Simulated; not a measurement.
Run report: Ge5H2, geometry relaxation (part 1 of 2)

Ge5H2 (slab, 7 atoms in the cell), computed with DFT r2SCAN, scalar-relativistic, plane waves, PAW, no spin polarisation.

The structure derives from an entry of the Crystallography Open Database. The input holds or restrains some coordinates. Figures and captions count atoms from 1; the log counts them from 0 in places.

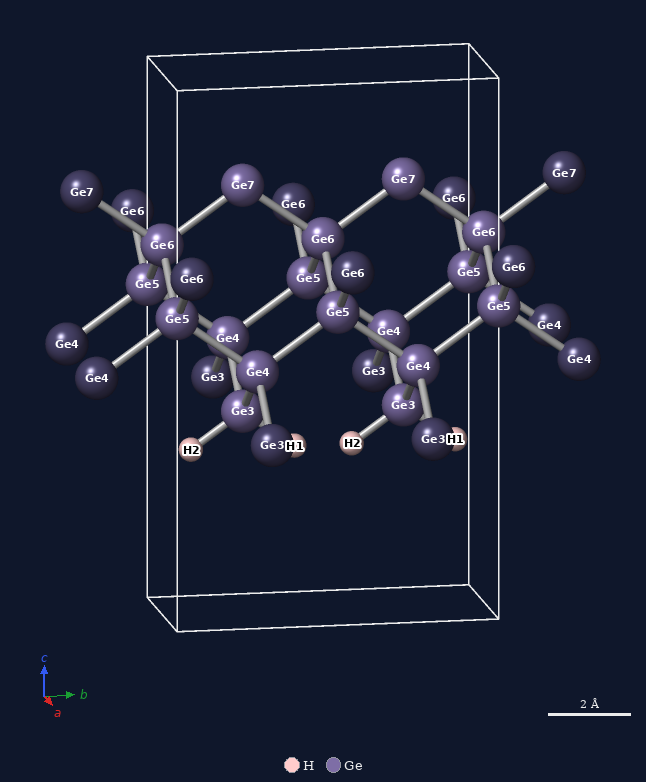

*The input geometry (ball-and-stick view of the 1 × 2 repeat of the cell, with the vacuum cut short, seen slightly off an axis; neighbours outside the cell are drawn fainter; atoms are numbered from 1 in the order of the input). An atom can appear more than once, as a periodic image.*

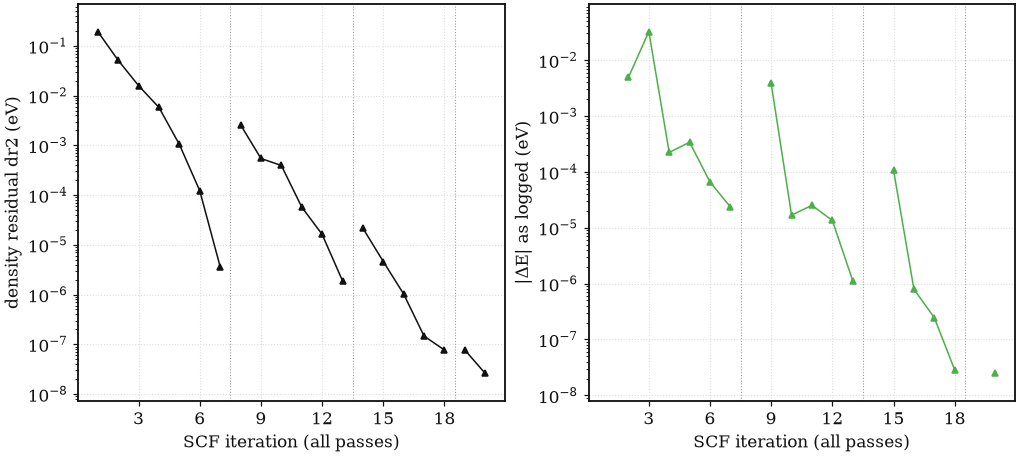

*Convergence of the self-consistent field: density residual dr2 and size of the energy change against the SCF iteration. Dotted lines part the SCF passes that the log prints in full.*

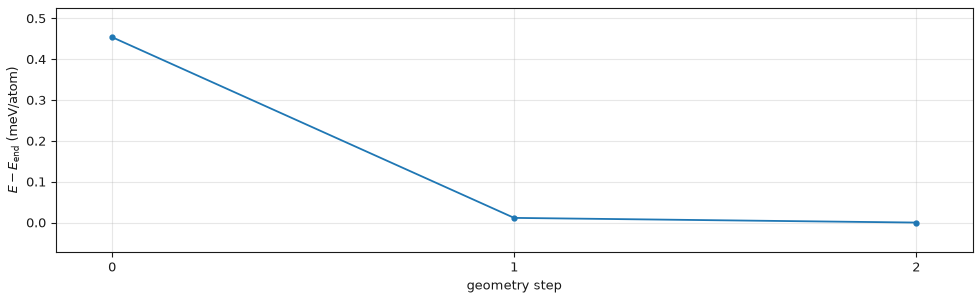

*Progress of the restrained relaxation, step by step (the first geometry is step 0 here and step 1 in the log).*

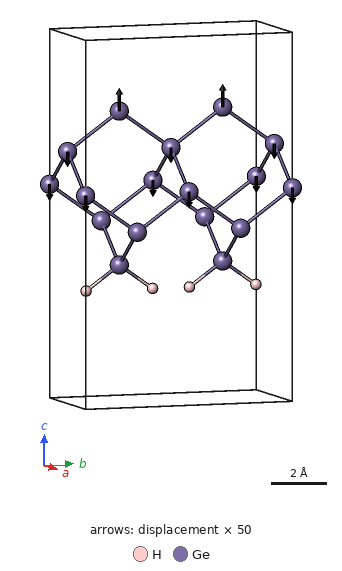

*The starting structure with the displacements as black arrows, magnified 50 times (ball-and-stick view of the 1 × 2 repeat of the cell, with the vacuum cut short, seen slightly off an axis).*

Ge7 moves most: 0.017 Å. H stays in place. The lattice vectors keep their values. Distances before and after: Ge6–Ge7 2.457 → 2.474 Å, Ge4–Ge5 2.457 → 2.450 Å. Over 2 geometry steps the energy falls by 0.5 meV per atom. The largest force component left free by the constraints goes from 0.18 to 0.0034 eV/Å. (Atoms are counted from 1 in the order of the input.)

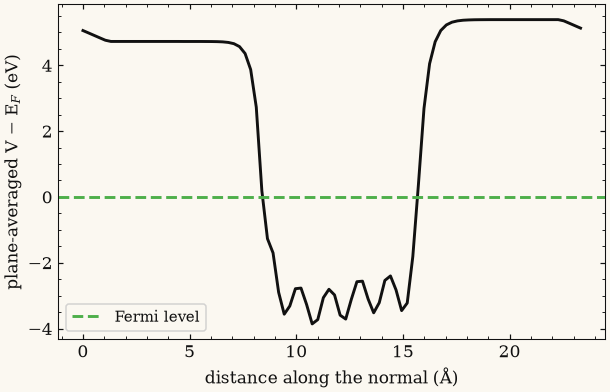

*Plane average of the electrostatic potential energy of an electron across the cell, from the Fermi level.*

The vacuum level lies 5.39 eV above the Fermi level on the upper side and 4.73 eV on the lower.

The input that produced these results follows, with the program's output.

**The input**
```yaml
crystal:
  lattice:
    - [4.0128368559, 0.0, 0.0]
    - [0.0, 4.0128368559, 0.0]
    - [0.0, 0.0, 23.5873003052]
  atoms:
    - { symbol: H, position: [0.5, 0.8214857833, 0.3603634112] }
    - { symbol: H, position: [0.5, 0.1785142167, 0.3603634112] }
    - { symbol: Ge, position: [0.5, 0.5, 0.399040665] }
    - { symbol: Ge, position: [0.0, 0.5, 0.459189646] }
    - { symbol: Ge, position: [0.0, 0.0, 0.5193386269] }
    - { symbol: Ge, position: [0.5, 0.0, 0.5794876078] }
    - { symbol: Ge, position: [0.5, 0.5, 0.6396365888] }
basis:
  ecutwfc: 500
kpoints:
  mp_grid: { grid: [7, 7, 1] }
hamiltonian:
  xc: r2scan
scf:
  occupations: { method: gaussian, width: 0.05 }
output:
  forces: true
  eigenvalues: true
relax:
  adjacent_minimum: "off"
  f_tol: 0.03
  max_steps: 70
  constraints: [{ sites: [0, 1, 2, 3] }]
efield:
  axis: 3
  dipole_correction: true
```

Command:
```bash
dft run input.yaml --threads 2 --pin off --max-ram 5120MiB --backend cpu --events-out ev --progress --plain --runs-dir out
```

**Log**
```
Engine: dft, x86_64-unknown-linux-gnu
Pseudopotentials: kind: paw
Pseudopotential: H, paw, valence charge 1, recommended cutoff 500 eV (meta_gga), H.paw
Pseudopotential: Ge, paw, valence charge 14, recommended cutoff 500 eV (meta_gga), Ge.paw
Functional definition: r2SCAN
  parameter k0 = 0.174
  parameter k1 = 0.065
  parameter a1 = 4.9479
  exchange = r2scan_x(k0 = k0, k1 = k1, a1 = a1)
  correlation = r2scan_c
Crystal: 7 atoms, lattice volume = 379.823 Å³
Basis set: ecut = 500 eV, 9727 PW (Γ), exchange–correlation on 120×120×720 points (64 copies of the dense FFT grid, shifted against one another)
Bands: 44, of which v1, the nominal top of the filled ones, is band 36 counted from 1 (35 counted from 0)
Symmetry: 4 space group operations
Space group: Pmm2 (ITA 25), of the structure as read, at distance tolerance 7.2e-5 Å
k-points: 16 of 49
Non-local potential: H, projectors of the file, l = 0: 2, l = 1: 1
Non-local potential: Ge, projectors of the file, l = 0: 2, l = 1: 2, l = 2: 3, l = 3: 1
PAW form: soft (Blöchl's): semilocal exchange-correlation on the pseudo side does not see the compensation charge
PAW frozen core: Ge, regenerated for the run's functional (the file was generated under x = pbe(κ = 0.804, μ = 0.2195149727645171), c = pbe(β = 0.06672455060314922))
PAW one-centre angular grid: H, 302 points (default); XC on 160 Gauss nodes
PAW one-centre angular grid: Ge, 590 points (default); XC on 160 Gauss nodes
Initial density: superposition of atomic densities (neutral atoms: chi_scale 0, normalization atom), corrected by the library's trained network
Initial wavefunctions: pseudopotential atomic-orbital guess
Functional: x = r2scan, c = r2scan; τ floored in thin density (d = 2e-4 eV/Å³)
SCF iter   1: F=—  HF=-21543.947895 eV  |F-HF|=—  |Δ(HF+E_count)|=         —  Δρ=4.34e-3  dr2=1.93e-1  dr2_τ=1.55e-2  ethr=1.77e-3  p=-0.059 e·Å  D=-2.81e-2 V/Å  ΔV_dip=0.66 eV  dr2_dipole=3.78e-2  V_vac-E_F(+/−)=5.24/4.57 eV  ⟨swp⟩=7.2  Hψ=2899  notcnv=0  defer=3
efield: sawtooth ramp at fractional position 0.9500 (placed from the atoms, in the widest stretch of the axis that holds none; the zero of the levels goes with the place), width 0.1000; the density the first Hamiltonian is built on has a dipole p = -0.059 e·Å; the dipole correction subtracts the counter field D = -2.81e-2 V/Å, which shifts the + side's vacuum level by +0.66 eV against the − side's; the planar-averaged density in the ramp window peaks in size at 3.9e-5 e/Å³
preconditioner: auto → LDOS  [metal: Δε(μ)=0.015 eV  Ē_g=22.684 eV  σ=0.050 eV  W_gap=0.16  n_scr=58 (ndim 8)  ℏωp=16.2 eV  f_vac=0.620  D(μ)=3.55/eV (n_scr^D=8)  β→1.0]
SCF iter   2: F=—  HF=-21543.952792 eV  |F-HF|=—  |Δ(HF+E_count)|=   4.90e-3  Δρ=3.26e-3  dr2=5.10e-2  dr2_τ=3.54e-4  ethr=2.68e-4  p=-0.071 e·Å  D=-3.38e-2 V/Å  ΔV_dip=0.80 eV  dr2_dipole=8.60e-3  V_vac-E_F(+/−)=5.35/4.55 eV  ⟨swp⟩=3.0  Hψ=1556  notcnv=0  defer=50
SCF iter   3: F=—  HF=-21543.920393 eV  |F-HF|=—  |Δ(HF+E_count)|=   3.24e-2  Δρ=8.11e-4  dr2=1.58e-2  dr2_τ=3.67e-5  ethr=7.09e-5  p=-0.061 e·Å  D=-2.90e-2 V/Å  ΔV_dip=0.68 eV  dr2_dipole=2.96e-3  V_vac-E_F(+/−)=5.37/4.68 eV  ⟨swp⟩=2.0  Hψ=1308  notcnv=0  defer=50
SCF iter   4: F=—  HF=-21543.920616 eV  |F-HF|=—  |Δ(HF+E_count)|=   2.23e-4  Δρ=4.54e-4  dr2=5.75e-3  dr2_τ=8.71e-6  ethr=2.19e-5  p=-0.065 e·Å  D=-3.09e-2 V/Å  ΔV_dip=0.73 eV  dr2_dipole=1.70e-3  V_vac-E_F(+/−)=5.38/4.65 eV  ⟨swp⟩=2.0  Hψ=786  notcnv=0  defer=50
SCF iter   5: F=—  HF=-21543.920277 eV  |F-HF|=—  |Δ(HF+E_count)|=   3.39e-4  Δρ=2.40e-4  dr2=1.04e-3  dr2_τ=1.71e-6  ethr=7.99e-6  p=-0.061 e·Å  D=-2.90e-2 V/Å  ΔV_dip=0.68 eV  dr2_dipole=1.25e-4  V_vac-E_F(+/−)=5.39/4.71 eV  ⟨swp⟩=1.6  Hψ=700  notcnv=0  defer=50
SCF iter   6: F=—  HF=-21543.920343 eV  |F-HF|=—  |Δ(HF+E_count)|=   6.60e-5  Δρ=1.02e-4  dr2=1.22e-4  dr2_τ=5.35e-7  ethr=1.44e-6  p=-0.062 e·Å  D=-2.93e-2 V/Å  ΔV_dip=0.69 eV  dr2_dipole=3.36e-5  V_vac-E_F(+/−)=5.39/4.70 eV  ⟨swp⟩=2.0  Hψ=791  notcnv=0  defer=50
SCF iter   7: F=-21543.920377 eV  HF=-21543.920367 eV  |F-HF|=1.01e-5  |Δ(HF+E_count)|=   2.36e-5  Δρ=3.26e-5  dr2=3.63e-6  dr2_τ=6.64e-8  ethr=3.12e-8  p=-0.060 e·Å  D=-2.88e-2 V/Å  ΔV_dip=0.68 eV  dr2_dipole=8.26e-8  V_vac-E_F(+/−)=5.39/4.71 eV  ⟨swp⟩=11.1  Hψ=3305  notcnv=0
SCF 1 converged in 7 iterations: F = -21543.920377 eV  dr2 = 3.63e-6
  greatest PAW one-centre occupation: 0.998 electrons in one spin orbital (limit 2), on the Ge atom at site 6 (counted from 0), in its partial waves of l = 2
relax step   1: F+E_penalty+E_count = -21543.92037662 eV  Δ(F+E_penalty+E_count) = +0.000e0 eV  max|allowed force component| = 1.825e-1 eV/Å  Δτ_max = 0.0000 Å  (7 SCF iters, dr2 threshold 2.25e-5 eV, accepted)
Initial density: handed on by an earlier stage of this run
Initial wavefunctions: those handed on with the density
iter 1 solved again at ethr=3.55e-6 eV; its pass at ethr=3.10e-3 eV (dr2=2.56e-3 eV) is discarded
SCF iter   1: F=—  HF=-21543.919654 eV  |F-HF|=—  |Δ(HF+E_count)|=         —  Δρ=6.02e-4  dr2=2.58e-3  dr2_τ=2.93e-3  ethr=3.55e-6  p=-0.060 e·Å  D=-2.88e-2 V/Å  ΔV_dip=0.68 eV  dr2_dipole=3.40e-4  V_vac-E_F(+/−)=5.39/4.71 eV  ⟨swp⟩=2.0  Hψ=2006  notcnv=0  defer=49
efield: sawtooth ramp at fractional position 0.9500 (handed on by an earlier solve), width 0.1000; the density the first Hamiltonian is built on has a dipole p = -0.060 e·Å; the dipole correction subtracts the counter field D = -2.88e-2 V/Å, which shifts the + side's vacuum level by +0.68 eV against the − side's; the planar-averaged density in the ramp window peaks in size at 2.7e-7 e/Å³
preconditioner: auto → LDOS  [insulator: Δε(μ)=0.099 eV  Ē_g=22.573 eV  σ=0.050 eV  W_gap=0.60  n_scr=58 (ndim 8)  ℏωp=16.2 eV  f_vac=0.620  D(μ)=2.81/eV (n_scr^D=8)  ε∞_Penn≈1.5  β→1.0]
SCF iter   2: F=—  HF=-21543.923472 eV  |F-HF|=—  |Δ(HF+E_count)|=   3.82e-3  Δρ=2.64e-4  dr2=5.43e-4  dr2_τ=3.41e-6  ethr=3.55e-6  p=-0.059 e·Å  D=-2.81e-2 V/Å  ΔV_dip=0.66 eV  dr2_dipole=5.47e-5  V_vac-E_F(+/−)=5.38/4.72 eV  ⟨swp⟩=2.0  Hψ=904  notcnv=0  defer=49
SCF iter   3: F=—  HF=-21543.923488 eV  |F-HF|=—  |Δ(HF+E_count)|=   1.68e-5  Δρ=1.47e-4  dr2=3.93e-4  dr2_τ=1.44e-6  ethr=7.55e-7  p=-0.059 e·Å  D=-2.81e-2 V/Å  ΔV_dip=0.66 eV  dr2_dipole=5.13e-5  V_vac-E_F(+/−)=5.38/4.72 eV  ⟨swp⟩=2.0  Hψ=1237  notcnv=0  defer=49
SCF iter   4: F=—  HF=-21543.923463 eV  |F-HF|=—  |Δ(HF+E_count)|=   2.52e-5  Δρ=6.39e-5  dr2=5.73e-5  dr2_τ=2.53e-7  ethr=5.46e-7  p=-0.059 e·Å  D=-2.81e-2 V/Å  ΔV_dip=0.66 eV  dr2_dipole=1.43e-5  V_vac-E_F(+/−)=5.39/4.72 eV  ⟨swp⟩=2.4  Hψ=911  notcnv=0  defer=49
SCF iter   5: F=—  HF=-21543.923477 eV  |F-HF|=—  |Δ(HF+E_count)|=   1.35e-5  Δρ=4.29e-5  dr2=1.62e-5  dr2_τ=6.01e-8  ethr=7.96e-8  p=-0.059 e·Å  D=-2.79e-2 V/Å  ΔV_dip=0.66 eV  dr2_dipole=1.01e-6  V_vac-E_F(+/−)=5.39/4.73 eV  ⟨swp⟩=2.0  Hψ=1231  notcnv=0  defer=49
SCF iter   6: F=-21543.923475 eV  HF=-21543.923476 eV  |F-HF|=1.25e-7  |Δ(HF+E_count)|=   1.13e-6  Δρ=1.41e-5  dr2=1.89e-6  dr2_τ=1.29e-8  ethr=2.89e-9  p=-0.059 e·Å  D=-2.80e-2 V/Å  ΔV_dip=0.66 eV  dr2_dipole=3.35e-7  V_vac-E_F(+/−)=5.39/4.73 eV  ⟨swp⟩=10.3  Hψ=3444  notcnv=0
SCF 2 converged in 6 iterations: F = -21543.923475 eV  dr2 = 1.89e-6
relax step   2: F+E_penalty+E_count = -21543.92347550 eV  Δ(F+E_penalty+E_count) = -3.099e-3 eV  max|allowed force component| = 3.628e-2 eV/Å  Δτ_max = 0.0213 Å  (6 SCF iters, dr2 threshold 2.08e-6 eV, accepted)
```

The r2SCAN relaxation behind this (7 atoms in its input) took 49 s of wall time on 2 threads of Intel Xeon Platinum 8488C (Sapphire Rapids), with a peak memory of 1.2 GiB. The host was shared, and the program was a development build.
